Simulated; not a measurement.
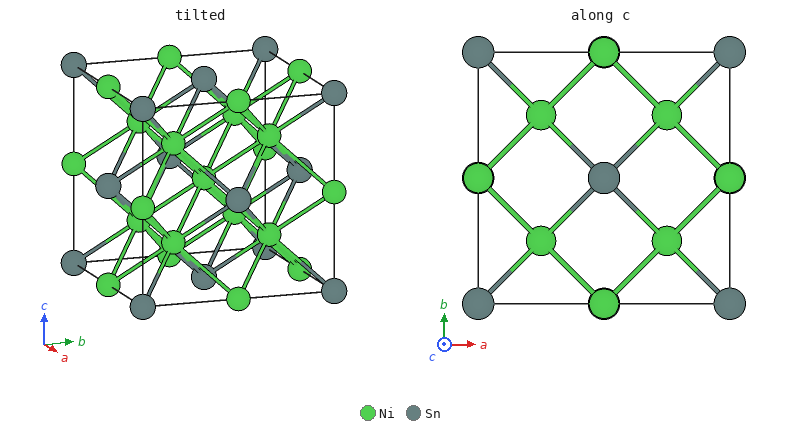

Drawn in the ball-and-stick manner and seen slightly off an axis and along the c axis. Thin lines show the conventional unit cell, with boundary atoms drawn in all their periodic places. Cell: a = 5.94 Å, b = 5.94 Å, c = 5.94 Å, α = 90.00°, β = 90.00°, γ = 90.00°.

The initial geometry was a structure as deposited in the Crystallography Open Database. Earlier steps of the study may have refined or changed the cell and positions. It was the input of a calculation with the program.

Describe the arrangement of the atoms.

Formula: Ni3Sn. The structure has Fm-3m (No. 225) symmetry and a face-centred cubic lattice. The structure is of the kind named D0₃ (BiF₃ or Fe₃Al type). One cell contains 12 Ni, 4 Sn, 16 atoms in all. The neighbours of Sn are eight Ni in a cubic arrangement at about 2.6 Å. Ni takes two kinds of site: 4b with eight Ni in a cubic arrangement at about 2.6 Å; 8c with four Ni and four Sn in a cubic arrangement (about 2.6 Å to Ni, 2.6 Å to Sn). The bonds build a three-dimensional framework.

The calculation used DFT PBE, scalar-relativistic, plane waves, PAW, with a cutoff energy of 420 eV, k-points about 0.15 Å⁻¹ apart, Gaussian smearing of 0.1 eV, no spin polarisation (a spin-restricted run, not always the ground state).

Metal or not?

A metal: bands cross the Fermi level.

What charge does Bader's analysis assign to each element?

Ni -0.20 to -0.07 e; Sn +0.48 e.

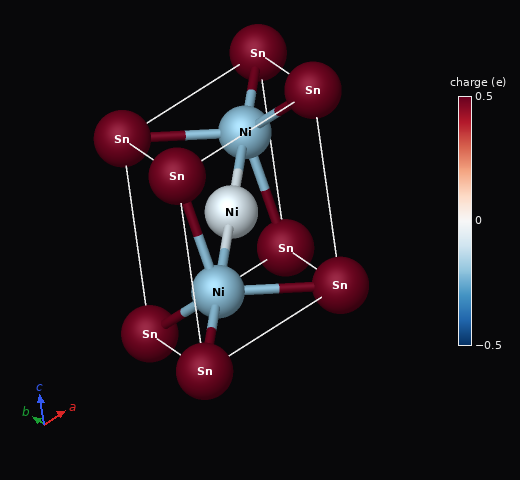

The atoms coloured by those charges. The run's cell of 4 atoms is drawn, so axes and origin can differ from the first picture.

Is this the optimised geometry for these settings?

Yes. All forces vanish to within 0.01 eV/Å. The pressure is 0.0 GPa, close to zero.

A run of the PBE single point behind this (4 atoms in its input) needed 2.2 min on one thread of AMD EPYC 7R43 (Zen 3), with a peak memory of 0.57 GiB. Launch command: `dft run input.yaml --threads 1 --pin off --max-ram 2560MiB --backend cpu --events-out ev --progress --plain --runs-dir out`. The host was shared, so the time is rough. The program was a development build.
